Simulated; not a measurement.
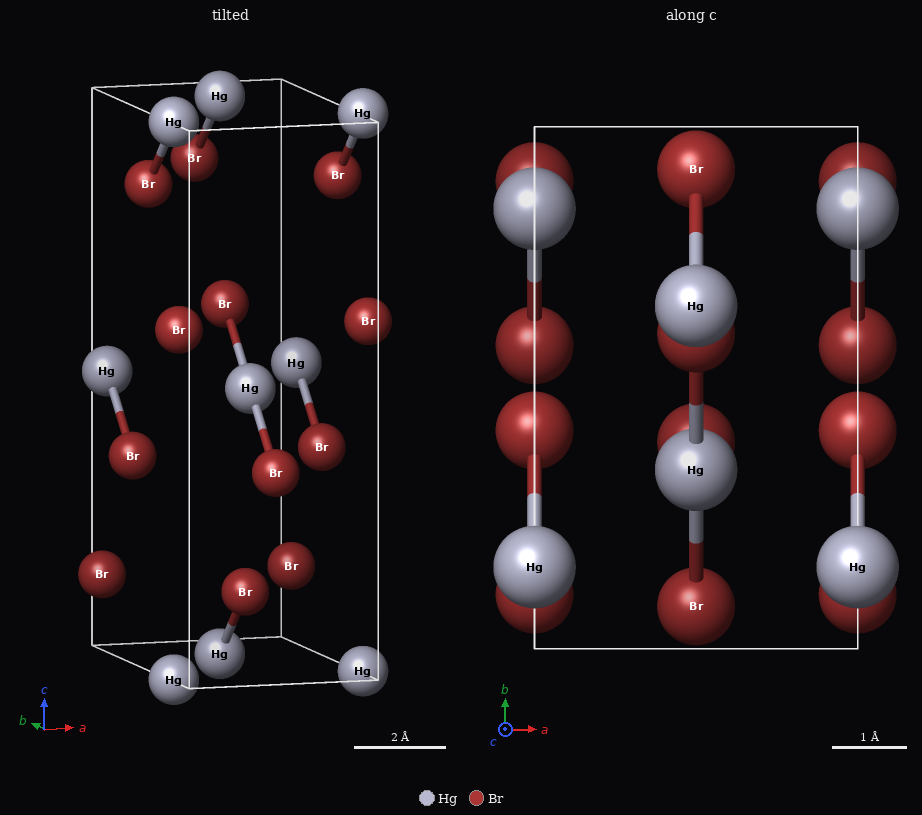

Structure drawing (ball-and-stick), viewed slightly off an axis and along the c axis. The frame is the conventional unit cell; atoms at its boundary are shown with their periodic copies.

HgBr$_{2}$, space group Cmc2_1 (No. 36), a = 4.409 Å, b = 7.125 Å, c = 12.515 Å, α = 90.00°, β = 90.00°, γ = 90.00°. It derives from a structure based on an entry of the Crystallography Open Database. The cell was then strained or its atoms displaced on purpose. A calculation with the program used it as input.

This one geometry was computed with an electronic-structure code (DFT, plane waves, PAW) at three levels of theory: r2SCAN, PBE and HSE06.

How does the band gap change with the level of theory?

PBE: a gap of 2.23 eV, indirect; r2SCAN: a gap of 2.65 eV, indirect; HSE06: a gap of 3.36 eV, indirect.

Collect the results in a table.

| level | cutoff (eV) | k-mesh of the run's cell | gap (eV) | pressure (GPa) |
| --- | --- | --- | --- | --- |
| r2SCAN | 500 | 8×8×2 | 2.65 | 0.3 |
| PBE | 420 | 8×8×2 | 2.23 | 1.6 |
| HSE06 | 420 | 4×4×2 | 3.36 | 0.6 |

Gaps are taken on the k-mesh, the band path or extra points of each run.

Wall times with 6 atoms in the input: PBE single point, 9 s; r2SCAN single point, 19 s; HSE06 single point, 1.8 min. They ran on 4 threads of Arm Neoverse V1. The times give a sense of scale, and aren't a controlled comparison. The hosts were shared with other jobs. The program was a development build.
